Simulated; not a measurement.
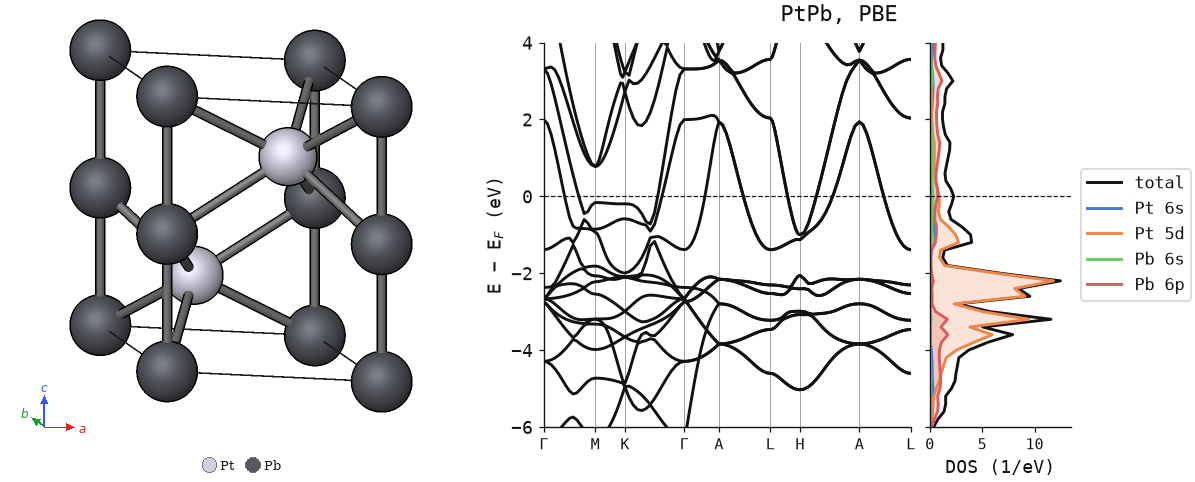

Band structure and density of states, beside the structure. Energies are counted from the Fermi level. The path runs straight from each named point to the next. The partial curves are projected on Löwdin-orthogonalised atomic shells.

System: PtPb, space group P6_3/mmc (No. 194), 4 atoms in the cell.

Method: DFT, PBE, PAW with the program's default frozen-core files, scalar-relativistic, no spin polarisation, 10×10×7 k mesh.

Q: Metal, semiconductor or insulator?

A: A metal: 4 bands cross the Fermi level along this path.

Q: What is the density of states at the Fermi level?

A: The density of states at the Fermi level is about 2.1 per eV and cell (mean within 0.25 eV), or 0.53 per atom.

Q: Where is the centre of the Pt 5d band?

A: Over the range shown, the centre of the Pt 5d weight lies 2.4 eV below the Fermi level, and about 90 % of the shell is filled.

Q: Which states dominate at the Fermi level?

A: By projected weight, the states within 0.3 eV of the Fermi level are Pt 5d (40 %), Pb 6p (35 %) and Pb 6s (15 %).

The cell is at 16 GPa in this functional. Spin-orbit coupling is left out, which matters for Pb and Pt.

The run behind this (4 atoms in its input) took 29 s of wall time on one thread (processor not recorded). Command: `dft run input.yaml --threads 1 --pin off --max-ram 3072MiB --backend cpu --events-out ev --progress --plain --runs-dir out`. The program was a development build.
